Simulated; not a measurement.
**Single-point calculation of HgF**

- system: HgF (4 atoms in the cell)
- method: DFT, PBEsol, PAW with the program's default frozen-core files, fully relativistic files with spin-orbit coupling; levels and slopes on a fine mesh

The structure derives from an entry of the Crystallography Open Database. It belongs to a series of runs on one base structure; here: spin-orbit coupling on, PAW files. Figures and captions count atoms from 1; the log counts them from 0 in places.

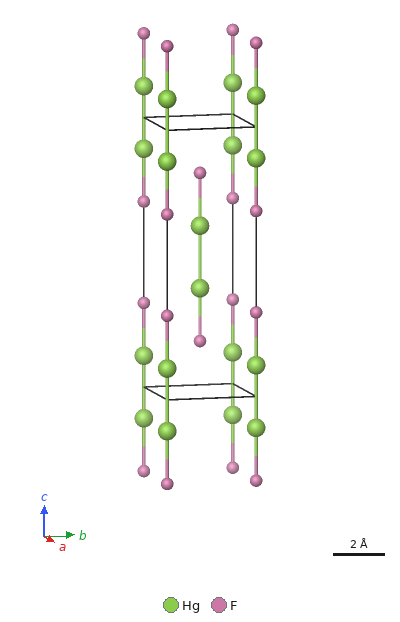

The structure as given in the input (ball-and-stick view of the cell 2 times as large as that of the calculation, set on its symmetry axes, seen slightly off an axis). An atom can appear more than once, as a periodic image.

Input file:
```yaml
crystal:
  lattice:
    - [-1.8371350412, 1.8371350412, 5.44382123136]
    - [1.8371350412, -1.8371350412, 5.44382123136]
    - [1.8371350412, 1.8371350412, -5.44382123136]
  atoms:
    - { symbol: Hg, position: [0.116057028203, 0.116057028203, 0.0] }
    - { symbol: Hg, position: [0.883942971797, 0.883942971797, 0.0] }
    - { symbol: F, position: [0.311919403552, 0.311919403552, 0.0] }
    - { symbol: F, position: [0.688080596448, 0.688080596448, 0.0] }
kpoints:
  mp_grid: { grid: [8, 8, 8] }
scf:
  occupations: { method: fixed }
hamiltonian:
  xc: pbesol
  pseudopotentials: { kind: paw_fr }
magnetization:
  noncollinear: true
  spin_orbit: true
output:
  forces: true
  stress: true
  eigenvalues: true
  eigenstates:
    nscf_kmesh: { grid: [10, 10, 10] }
    de_dk: true
    e_range: [-9, 11.66394469437]
checkpoint:
  write: ck
  write_wavefunctions: false
```

Machine: 2 threads of Arm Neoverse V2, 24 GiB of memory available, shared host.

Launch command:
```bash
dft run input.yaml --threads 2 --pin off --max-ram 6144MiB --backend cpu --events-out ev --progress --plain --runs-dir out
```

The program's output:
```
basis.fft_grid_basis auto: the FFT boxes are laid along the combinations [[1, 0, 1], [0, 1, 1], [0, 0, 1]] of the cell's own vectors, 3.674, 3.674 and 6.032 Å long. The dense box has 25×25×45 points. Along the cell's own vectors, as sized, it would have 45×45×45, 3.24 times as many. Of the 16 symmetry operations that the crystal satisfies within crystal.symmetry.tolerance (time reversal apart; of a slab, those that keep its plane) the dense box along the cell's own vectors carries 16, and the one as laid loses 12 of those. basis.fft_grid_basis: typed keeps the cell's own vectors: state it where this run's energies or levels are differenced outside the engine with another run's, or held beside a run that keeps those vectors.
Engine: dft, aarch64-unknown-linux-gnu
Pseudopotentials: kind: paw_fr
Pseudopotential: Hg, paw_fr, valence charge 20, recommended cutoff 420 eV (normal), Hg.paw#standard-fr
Pseudopotential: F, paw_fr, valence charge 7, recommended cutoff 420 eV (normal), F.paw#standard-fr
Functional definition: PBEsol
  exchange = pbesol_x
  correlation = pbesol_c
non-collinear run that drives no moment, with spin-orbit: no starting moment large enough to seed its density (crystal.atoms[].spin), no starting occupations that ask for one, no magnetisation constraint and no magnetic field, so the semilocal B_xc is pinned to zero
Crystal: 4 atoms, lattice volume = 73.493 Å³
Basis set: ecut = 420 eV, 1407 PW (Γ), FFT grids on a1+a3, a2+a3, a3, exchange–correlation on 50×50×90 points (8 copies of the dense FFT grid, shifted against one another)
Bands: 66, of which v1, the nominal top of the filled ones, is band 54 counted from 1 (53 counted from 0)
Symmetry: 16 space group operations + 16 with time reversal
Magnetic group: BNS 139.532 (UNI 1192), of the structure as read, at distance tolerance 4.2e-5 Å
k-points: 59 of 512
Projection manifold: j_resolved (fully-relativistic pseudo-atomic orbitals)
Non-local potential: Hg, projectors of the file, l = 0: 3, l = 1: 4, l = 2: 4, l = 3: 2
Non-local potential: F, projectors of the file, l = 0: 2, l = 1: 4, l = 2: 2
PAW form: soft (Blöchl's): semilocal exchange-correlation on the pseudo side does not see the compensation charge
PAW frozen core: Hg, regenerated for the run's functional, and the local potential with it (the file was generated under x = pbe(κ = 0.804, μ = 0.2195149727645171), c = pbe(β = 0.06672455060314922))
PAW frozen core: F, regenerated for the run's functional, and the local potential with it (the file was generated under x = pbe(κ = 0.804, μ = 0.2195149727645171), c = pbe(β = 0.06672455060314922))
PAW one-centre angular grid: Hg, 590 points (default); XC on 64 Gauss nodes
PAW one-centre angular grid: F, 110 points (default); XC on 64 Gauss nodes
Initial density: superposition of atomic densities (chi_scale 0.1, normalization cell, long waves kept (reshape's long-wave potential 0.72 eV rms))
Initial wavefunctions: pseudopotential atomic-orbital guess
Functional: x = pbesol(κ = 0.804, μ = 0.12345679012345678), c = pbesol(β = 0.046)
SCF iter   1: F=—  HF=-29028.316170 eV  |F-HF|=—  |Δ(HF+E_count)|=         —  Δρ=2.84e-1  dr2=7.01e1  dr2_m=0.00e0 (ungated)  ethr=3.10e-3  |M|=0.00e0 ∫|m|=0.00e0 μB  |m|>n=0.0e0 m-floor=0.0e0 τ_xc=0.0e0  β_m=0.30  ⟨swp⟩=5.3  Hψ=7913  notcnv=0  defer=460
preconditioner: auto → Resta (q_TF=auto, 2.592 Å⁻¹)  ε∞=5.1  [insulator: Δε(μ)=0.094 eV  Ē_g=13.258 eV  n_scr=24 (ndim 8)  ℏωp=26.7 eV  f_vac=0.099  ε∞_Penn≈5.1]
spin=Noncollinear: Resta preconditioning applied to the charge; magnetization (m_x, m_y, m_z) channels mix plain (no charge-response kernel on spin).
SCF iter   2: F=—  HF=-29016.921985 eV  |F-HF|=—  |Δ(HF+E_count)|=    1.14e1  Δρ=5.10e-2  dr2=4.35e0  dr2_m=0.00e0 (ungated)  ethr=3.10e-3  |M|=0.00e0 ∫|m|=0.00e0 μB  |m|>n=0.0e0 m-floor=0.0e0 τ_xc=0.0e0  β_m=0.32  ⟨swp⟩=4.0  Hψ=4104  notcnv=0  defer=456
SCF iter   3: F=—  HF=-29016.150139 eV  |F-HF|=—  |Δ(HF+E_count)|=   7.72e-1  Δρ=3.28e-2  dr2=1.73e0  dr2_m=0.00e0 (ungated)  ethr=3.10e-3  |M|=0.00e0 ∫|m|=0.00e0 μB  |m|>n=0.0e0 m-floor=0.0e0 τ_xc=0.0e0  β_m=0.55  ⟨swp⟩=2.7  Hψ=3259  notcnv=0  defer=458
SCF iter   4: F=—  HF=-29015.672075 eV  |F-HF|=—  |Δ(HF+E_count)|=   4.78e-1  Δρ=9.04e-3  dr2=5.71e-2  dr2_m=0.00e0 (ungated)  ethr=3.10e-3  |M|=0.00e0 ∫|m|=0.00e0 μB  |m|>n=0.0e0 m-floor=0.0e0 τ_xc=0.0e0  β_m=0.72  ⟨swp⟩=2.8  Hψ=3470  notcnv=0  defer=456
SCF iter   5: F=—  HF=-29015.661419 eV  |F-HF|=—  |Δ(HF+E_count)|=   1.07e-2  Δρ=2.01e-3  dr2=7.24e-3  dr2_m=0.00e0 (ungated)  ethr=1.06e-4  |M|=0.00e0 ∫|m|=0.00e0 μB  |m|>n=0.0e0 m-floor=0.0e0 τ_xc=0.0e0  β_m=0.86  ⟨swp⟩=3.0  Hψ=3835  notcnv=0  defer=472
SCF iter   6: F=—  HF=-29015.661397 eV  |F-HF|=—  |Δ(HF+E_count)|=   2.26e-5  Δρ=9.13e-4  dr2=4.38e-4  dr2_m=0.00e0 (ungated)  ethr=1.34e-5  |M|=0.00e0 ∫|m|=0.00e0 μB  |m|>n=0.0e0 m-floor=0.0e0 τ_xc=0.0e0  β_m=0.93  ⟨swp⟩=2.6  Hψ=2773  notcnv=0  defer=472
SCF iter   7: F=—  HF=-29015.661603 eV  |F-HF|=—  |Δ(HF+E_count)|=   2.06e-4  Δρ=1.48e-4  dr2=2.47e-5  dr2_m=0.00e0 (ungated)  ethr=8.11e-7  |M|=0.00e0 ∫|m|=0.00e0 μB  |m|>n=0.0e0 m-floor=0.0e0 τ_xc=0.0e0  β_m=0.97  ⟨swp⟩=2.0  Hψ=2861  notcnv=0  defer=472
SCF iter   8: F=—  HF=-29015.661622 eV  |F-HF|=—  |Δ(HF+E_count)|=   1.95e-5  Δρ=5.20e-5  dr2=2.81e-6  dr2_m=0.00e0 (ungated)  ethr=4.58e-8  |M|=0.00e0 ∫|m|=0.00e0 μB  |m|>n=0.0e0 m-floor=0.0e0 τ_xc=0.0e0  β_m=0.98  ⟨swp⟩=2.0  Hψ=2764  notcnv=0  defer=404
SCF iter   9: F=—  HF=-29015.661623 eV  |F-HF|=—  |Δ(HF+E_count)|=   1.16e-6  Δρ=1.54e-5  dr2=2.50e-7  dr2_m=0.00e0 (ungated)  ethr=5.20e-9  |M|=0.00e0 ∫|m|=0.00e0 μB  |m|>n=0.0e0 m-floor=0.0e0 τ_xc=0.0e0  β_m=0.99  ⟨swp⟩=2.0  Hψ=2764  notcnv=0  defer=380
SCF iter  10: F=—  HF=-29015.661624 eV  |F-HF|=—  |Δ(HF+E_count)|=   4.64e-7  Δρ=3.87e-6  dr2=1.47e-8  dr2_m=0.00e0 (ungated)  ethr=4.63e-10  |M|=0.00e0 ∫|m|=0.00e0 μB  |m|>n=0.0e0 m-floor=0.0e0 τ_xc=0.0e0  β_m=1.00  ⟨swp⟩=2.0  Hψ=2762  notcnv=0  defer=382
SCF iter  11: F=—  HF=-29015.661624 eV  |F-HF|=—  |Δ(HF+E_count)|=   4.62e-8  Δρ=1.07e-6  dr2=6.80e-10  dr2_m=0.00e0 (ungated)  ethr=2.72e-11  |M|=0.00e0 ∫|m|=0.00e0 μB  |m|>n=0.0e0 m-floor=0.0e0 τ_xc=0.0e0  β_m=1.00  ⟨swp⟩=2.0  Hψ=2821  notcnv=0  defer=382
SCF iter  12: F=—  HF=-29015.661624 eV  |F-HF|=—  |Δ(HF+E_count)|=   1.56e-9  Δρ=4.69e-7  dr2=9.75e-11  dr2_m=0.00e0 (ungated)  ethr=1.26e-12  |M|=0.00e0 ∫|m|=0.00e0 μB  |m|>n=0.0e0 m-floor=0.0e0 τ_xc=0.0e0  β_m=0.95  ⟨swp⟩=2.0  Hψ=2882  notcnv=0  defer=382
SCF iter  13: F=-29015.661624 eV  HF=-29015.661624 eV  |F-HF|=1.09e-11  |Δ(HF+E_count)|=  3.27e-11  Δρ=1.28e-7  dr2=7.90e-12  dr2_m=0.00e0 (ungated)  ethr=1.00e-12  |M|=0.00e0 ∫|m|=0.00e0 μB  |m|>n=0.0e0 m-floor=0.0e0 τ_xc=0.0e0  ⟨swp⟩=11.9  Hψ=11407  notcnv=0
SCF 1 converged in 13 iterations: F = -29015.661624 eV  dr2 = 7.90e-12
  greatest PAW one-centre occupation: 1.000 electrons in one spin orbital (limit 2), on the Hg atom at site 1 (counted from 0), in its partial waves of l = 0
```

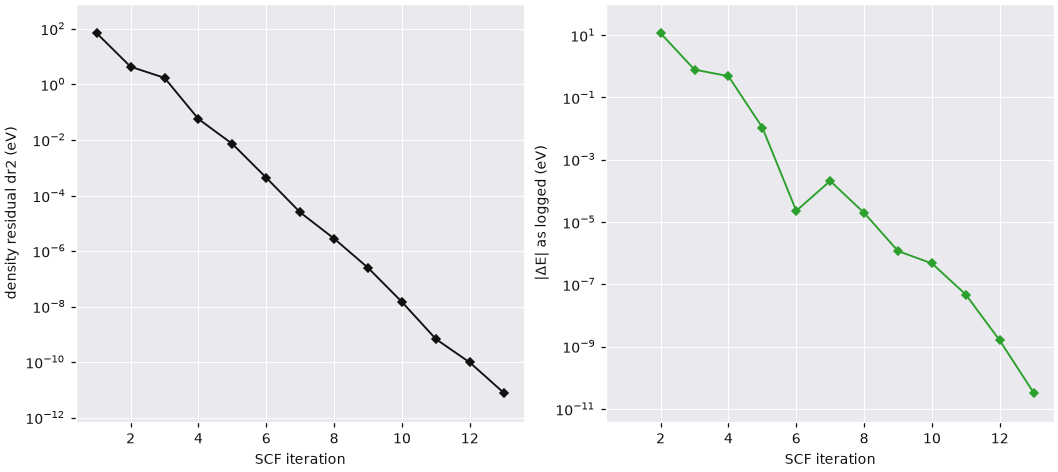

Convergence of the self-consistent field: density residual dr2 and size of the energy change against the SCF iteration. The residual falls at every step.

```
NSCF: frozen V_eff on 102 k-points
SCF converged after 13 iterations
Magnetization: |M| = 0.0000 μB,  M = (+0.0000, +0.0000, +0.0000) μB
Absolute magnetization: 0.0000 μB (∫|m|)
  site 0: m = (+0.0000, +0.0000, +0.0000) μB, |m| = 0.0000 μB  (R = 0.88 Å)
  site 1: m = (+0.0000, +0.0000, +0.0000) μB, |m| = 0.0000 μB  (R = 0.88 Å)
  site 2: m = (+0.0000, +0.0000, +0.0000) μB, |m| = 0.0000 μB  (R = 0.88 Å)
  site 3: m = (+0.0000, +0.0000, +0.0000) μB, |m| = 0.0000 μB  (R = 0.88 Å)
Free energy (F): -29015.661624 eV
Harris-Foulkes:  -29015.661624 eV  (|F-HF|=1.09e-11)
Internal energy: -29015.661624 eV  (E = F + TS)
E sigma→0 (E₀):  -29015.661624 eV
Fermi energy:    7.716478 eV
--- Per-component energies (eV) ---
  E_band       = -990.502086
  E_kinetic    = 1617.385865
  E_local      = -6924.989160  (includes V_loc(G=0)·N_el)
  E_nonlocal   = 272.225077
  E_hartree    = 2886.582676
  E_xc         = -593.161699
  E_vxc        = -723.547666  (∫ρ·V_xc dr)
  E_paw        = -20046.856248  (= ΣΔE_a)
  E_vpaw       = -1004.747169  (= ΣTr[D̂ρ^β])
  E_aug_tail   = 0.005688  (compensation charges beyond the density's cutoff)
  E_ewald      = -6227.607646
  E_core_change = 0.753822  (= ΣΔE_core)
  E_smearing   = -0.000000  (= −TS)
  E_closure    = 0.000000  (closes the sum)
  Σ components = -29015.661624   (vs F -29015.661624, Δ=0.00e0)
--- Forces (eV/Å), atoms counted from 1 ---
  atom   1  Hg    -0.00000000     0.00000000    -0.02061032
  atom   2  Hg     0.00000000    -0.00000000     0.02061032
  atom   3  F     -0.00000000    -0.00000000    -0.08621422
  atom   4  F      0.00000000     0.00000000     0.08621422
  max |Σ_I F_I| component: 8.67e-18 eV/Å
--- Stress (GPa, compression-positive) ---
       -0.035548      -0.000000      -0.000000
       -0.000000      -0.035548       0.000000
       -0.000000       0.000000      -1.274838
  P = ⅓ Tr σ = -0.4486 GPa (-4.486 kbar)
--- Band table (eV; the first three rows and the last of 59) ---
  k-point 0: bands = ["-104.6328", "-104.6328", "-104.6229", "-104.6229", "-66.7430", "-66.7430", "-66.7165", "-66.7165", "-48.5327", "-48.5327", "-48.3776", "-48.3776", "-48.3482", "-48.3482", "-48.3260", "-48.3260", "-13.6923", "-13.6923", "-13.2808", "-13.2808", "0.8047", "0.8047", "2.0269", "2.0269", "2.1565", "2.1565", "2.1569", "2.1569", "2.9365", "2.9365", "3.4738", "3.4738", "3.5509", "3.5509", "3.6329", "3.6329", "4.0345", "4.0345", "4.2168", "4.2168", "4.2862", "4.2862", "4.5099", "4.5099", "5.1816", "5.1816", "5.6028", "5.6028", "5.6545", "5.6545", "5.7868", "5.7868", "5.9360", "5.9360", "11.6902", "11.6902", "13.8469", "13.8469", "16.5118", "16.5118", "17.9452", "17.9452", "19.7960", "19.7960", "19.9182", "19.9182"]
  k-point 1: bands = ["-104.6328", "-104.6328", "-104.6229", "-104.6229", "-66.7430", "-66.7430", "-66.7166", "-66.7166", "-48.5327", "-48.5327", "-48.3779", "-48.3779", "-48.3488", "-48.3488", "-48.3265", "-48.3265", "-13.6536", "-13.6536", "-13.3006", "-13.3006", "0.8367", "0.8367", "1.9657", "1.9657", "2.1250", "2.1250", "2.1595", "2.1595", "2.8936", "2.8936", "3.3724", "3.3724", "3.5036", "3.5036", "3.7312", "3.7312", "3.8398", "3.8398", "4.2275", "4.2275", "4.2765", "4.2765", "4.5635", "4.5635", "5.0361", "5.0361", "5.6371", "5.6371", "5.7729", "5.7729", "6.0386", "6.0386", "6.4692", "6.4692", "11.8374", "11.8374", "14.1149", "14.1149", "15.5155", "15.5155", "16.5328", "16.5328", "18.2612", "18.2612", "19.5108", "19.5108"]
  k-point 2: bands = ["-104.6328", "-104.6328", "-104.6229", "-104.6229", "-66.7432", "-66.7432", "-66.7168", "-66.7168", "-48.5327", "-48.5327", "-48.3785", "-48.3785", "-48.3503", "-48.3503", "-48.3277", "-48.3277", "-13.5621", "-13.5621", "-13.3513", "-13.3513", "0.8991", "0.8991", "1.7646", "1.7646", "2.1192", "2.1192", "2.1643", "2.1643", "2.7993", "2.7993", "3.2139", "3.2139", "3.4483", "3.4483", "3.7246", "3.7246", "3.9107", "3.9107", "4.1961", "4.1961", "4.4117", "4.4117", "4.6843", "4.6843", "5.2417", "5.2417", "5.6237", "5.6237", "5.8331", "5.8331", "6.4312", "6.4312", "7.1414", "7.1414", "12.1956", "12.1956", "13.7529", "13.7529", "14.5325", "14.5325", "15.6168", "15.6168", "16.8877", "16.8877", "17.6661", "17.6661"]
  k-point 58: bands = ["-104.6328", "-104.6328", "-104.6229", "-104.6229", "-66.7428", "-66.7428", "-66.7167", "-66.7167", "-48.5312", "-48.5312", "-48.3792", "-48.3792", "-48.3488", "-48.3488", "-48.3254", "-48.3254", "-13.6808", "-13.6808", "-13.2873", "-13.2873", "1.0594", "1.0594", "1.5035", "1.5035", "2.0000", "2.0000", "2.1920", "2.1920", "2.7135", "2.7135", "3.0760", "3.0760", "3.2548", "3.2548", "3.9790", "3.9790", "4.2337", "4.2337", "4.2624", "4.2624", "4.6924", "4.6924", "4.9683", "4.9683", "5.2949", "5.2949", "5.6058", "5.6058", "5.6723", "5.6723", "5.7090", "5.7090", "6.7122", "6.7122", "9.4117", "9.4117", "16.0448", "16.0448", "16.8536", "16.8536", "18.2279", "18.2279", "19.6361", "19.6361", "19.7402", "19.7402"]
--- Fermi surface from the table of eigenstates not read: on its mesh, or on one of the eight of every second point, the electrons fill whole bands (an insulator's do; a metal wants a denser output.eigenstates.nscf_kmesh) ---
```

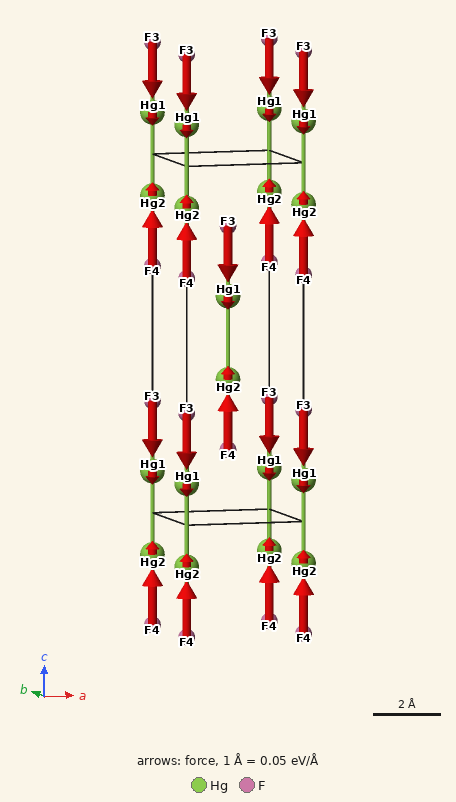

Forces on the atoms as red arrows (ball-and-stick view of the cell 2 times as large as that of the calculation, set on its symmetry axes, seen slightly off an axis; atoms are numbered from 1 in the order of the input). The largest act on F3, F4 (0.09 eV/Å). The geometry is not a stationary point of this energy.

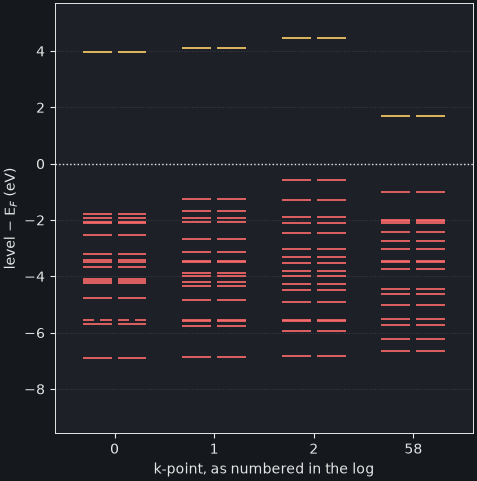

Kohn–Sham levels near the Fermi level (dotted) at the few k-points that the log prints; levels within 0.02 eV of each other stand side by side. Among these points the highest filled and lowest empty levels are 2.27 eV apart; the gap on the full mesh, 1.70 eV, has an edge at a point that isn't printed.

Results in brief:

```tsv
quantity	value
outcome	converged
space group (tolerance 0.01 Å)	I4/mmm (139)
electrons treated	54
free energy	−29015.6616 eV
Fermi energy	7.716 eV
gap on the k-point mesh	1.70 eV
net moment of the cell	0.00 μB
integrated absolute moment	0.00 μB
pressure	−0.45 GPa
largest force (length of the vector)	0.086 eV/Å
wall time	88 s (CPU time 2.9 min)
peak memory	0.72 GiB
```
